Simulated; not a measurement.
The input:

```yaml
crystal:
  lattice:
    - [3.070045642, 0.0, 0.0]
    - [-1.535022821, 2.6587375167, 0.0]
    - [0.0, 0.0, 4.678428]
  atoms:
    - { symbol: W, position: [0.6666666667, 0.3333333333, 0.253669] }
    - { symbol: W, position: [0.3333333333, 0.6666666667, 0.746331] }
    - { symbol: C, position: [0.0, 0.0, 0.0] }
hamiltonian:
  xc: pbe
  pseudopotentials: { kind: paw }
kpoints:
  mp_grid: { grid: [7, 7, 5] }
  band_path:
    path:
      - [[0.0, 0.0, 0.0], [0.5, 0.0, 0.0], [0.3333333333, 0.3333333333, 0.0], [0.0, 0.0, 0.0], [0.0, 0.0, 0.5], [0.5, 0.0, 0.5], [0.3333333333, 0.3333333333, 0.5], [0.0, 0.0, 0.5]]
      - [[0.5, 0.0, 0.5], [0.5, 0.0, 0.0]]
      - [[0.3333333333, 0.3333333333, 0.0], [0.3333333333, 0.3333333333, 0.5]]
    npoints: 14
scf:
  occupations: { method: fermi_dirac, width: 0.05 }
  n_extra_bands: 7
output:
  forces: true
  stress: true
  eigenvalues: true
  fatbands: true
  write_density: true
  write_potential: true
  elf: true
  volumetric_format: npy
```

System: CdI2-type W2C, space group P-3m1 (No. 164), 3 atoms in the cell.

Method: PBE, built-in PAW, no spin polarisation, no spin-orbit coupling, 7×7×5 k mesh, 420 eV cutoff, Fermi-Dirac smearing of 0.05 eV.

Predict the main features of the band structure. The path is Γ–M–K–Γ–A–L–H–A|L–M|K–H.

A metal: 3 bands cross the Fermi level along this path. Bands cross the Fermi level on Γ–M, K–Γ, Γ–A, H–A, L–M and K–H, and not on M–K, A–L and L–H. At Γ the nearest levels lie 1.14 eV below and 0.48 eV above the Fermi level.

Spin-orbit coupling is left out, which matters for W. The k mesh is thin for a metal, so its Fermi level is uncertain. The cell comes from a database of computed structures, and whether it is the stable form of this composition wasn't checked.

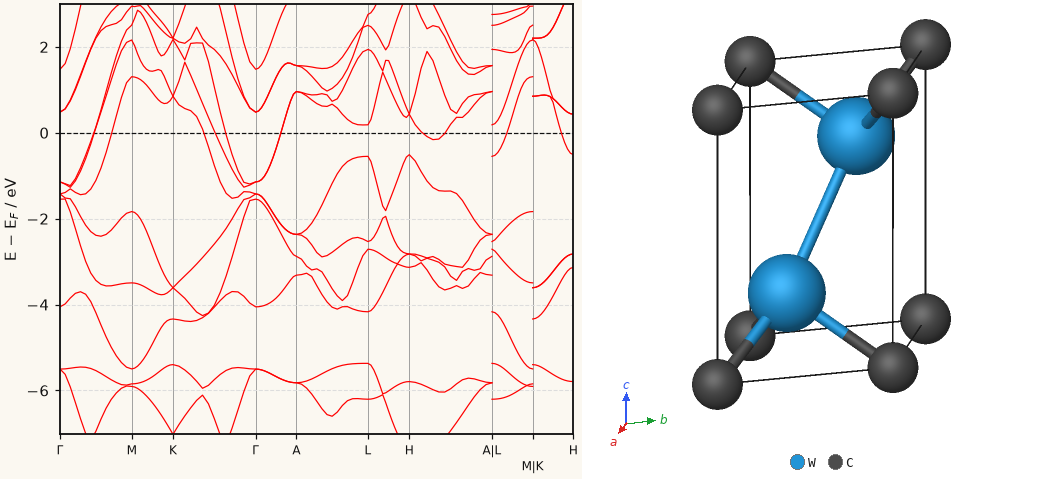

Band structure, beside the structure. Energies are counted from the Fermi level.

Cost: the PBE band structure behind this (3 atoms in its input) took 2.6 s (wall time) on 2 threads of Arm Neoverse V1, with a peak memory of 0.32 GiB. Command: `dft run input.yaml --threads 2 --pin off --max-ram 5632MiB --backend cpu --events-out ev --progress --plain --runs-dir out`. The host was shared, and the program was a development build.
